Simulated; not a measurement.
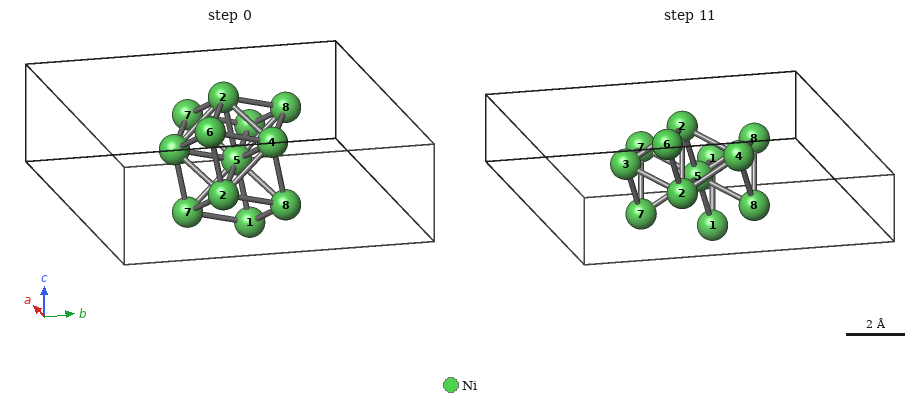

The structure of a wire of composition Ni before (left) and after (right) a relaxation, at one scale.

The picture is a ball-and-stick view of the cell of the calculation, with the vacuum cut short, seen from a free direction.

Case: wire along [0 0 1], 8 atoms a period.

All numbers below come from DFT PBE, scalar-relativistic, plane waves, PAW.

Input
```yaml
crystal:
  lattice:
    - [14.3, 0.0, 0.0]
    - [0.0, 12.8, 0.0]
    - [0.0, 0.0, 3.5184757384]
  atoms:
    - { symbol: Ni, position: [0.3154645592, 0.5, 0.0], spin: 0.75 }
    - { symbol: Ni, position: [0.5615118136, 0.5, 0.0], spin: 0.75 }
    - { symbol: Ni, position: [0.5615118136, 0.3625595415, 0.5], spin: 0.75 }
    - { symbol: Ni, position: [0.5615118136, 0.6374404585, 0.5], spin: 0.75 }
    - { symbol: Ni, position: [0.4384881864, 0.5, 0.5], spin: 0.75 }
    - { symbol: Ni, position: [0.6845354408, 0.5, 0.5], spin: 0.75 }
    - { symbol: Ni, position: [0.4384881864, 0.3625595415, 0.0], spin: 0.75 }
    - { symbol: Ni, position: [0.4384881864, 0.6374404585, 0.0], spin: 0.75 }
basis:
  ecutwfc: 420
kpoints:
  mp_grid: { grid: [1, 1, 15] }
hamiltonian:
  xc: pbe
scf:
  occupations: { method: gaussian, width: 0.05 }
output:
  forces: true
  stress: true
  eigenvalues: true
  populations: true
  write_density: true
  write_potential: true
  elf: true
  volumetric_format: npy
magnetization:
  spin_polarized: true
relax:
  adjacent_minimum: "off"
  f_tol: 0.02
  max_steps: 45
  cell: { fix: [a, b, alpha, beta, gamma], stress_tol: 0.03 }
```

Run as
```bash
dft run input.yaml --threads 4 --pin off --max-ram 11264MiB --backend cpu --events-out ev --progress --plain --runs-dir out
```

What changed between the two?

After 10 accepted moves (11 points after the start) the energy has fallen by 2.305 eV per cell of the calculation. Largest force component: 1.3 eV/Å at the start, 0.0058 eV/Å at the end. The SCF was repeated once at an unchanged geometry on a basis and grid sized afresh for the cell, which shifted the energy by 13.2 meV per cell of the calculation at most. The largest moves relative to the layer's centre, 0.39 Å, are those of Ni1 and Ni6. Along the periodic axis the drawn cell goes c 3.518 → 2.423 Å (−31.1 %). Among the contacts that change: Ni1–Ni1 3.518 → 2.423 Å, Ni2–Ni7 2.488 → 2.897 Å, Ni1–Ni7 2.488 → 2.845 Å, Ni1–Ni5 2.488 → 2.328 Å. Bond angles that change, for instance: Ni4–Ni8–Ni4 90.0° → 60.9°, Ni5–Ni8–Ni5 90.0° → 61.6°, Ni2–Ni6–Ni2 90.0° → 62.7°.

Limits of the set-up: the k-point mesh may be coarse for a cell with partly filled bands.

Run time: a run of the PBE cell relaxation behind this (8 atoms in its input) took 6.5 min of wall time on 4 threads of Arm Neoverse V2, with a peak memory of 1.8 GiB. The host was shared, and the program was a development build.
